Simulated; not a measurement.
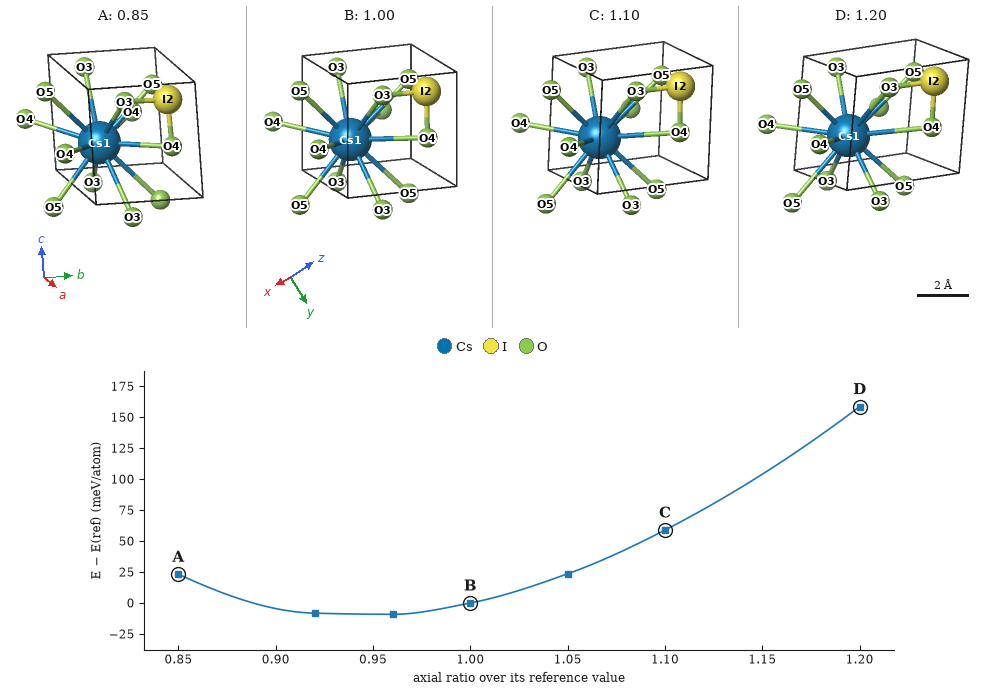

Energy scan for solid CsIO₃ (R3m), in which the ratio of the cell's length along z to its lengths across, counted as 1 for the reference, is changed at fixed volume (a c/a path), with the atoms kept at their fractional coordinates. x, y and z are the Cartesian axes of the input. The lettered frames are marked on the plot. The picture is a ball-and-stick view of the cell of the calculation, seen slightly off an axis.

Method: DFT LDA, scalar-relativistic, plane waves, PAW. (plane-wave cutoff 420 eV; k-point mesh 6 × 6 × 6; occupations gaussian; smearing width 0.05 eV; no spin polarisation). Energies (free energies at the smearing named) are counted from the cell as listed in its source, which wasn't relaxed.

**Describe the profile.**

Of the computed points the lowest is at the relative ratio 0.96, −9.2 meV/atom. The unrelaxed reference is under a pressure of −8.4 GPa. The distortion keeps the space group R3m. At the relative ratio 1.20 the cell of the drawing goes a 4.670 → 4.706 Å, b 4.670 → 4.706 Å, c 4.670 → 4.706 Å, α 90.0° → 82.7°, β 90.0° → 82.7°, γ 90.0° → 82.7°.

Timing: 7 of the runs behind this (LDA single point; inputs of 5 atoms) took 5 to 5.3 s of wall time each (median 5 s), on one thread (processor not recorded). The program was a development build.
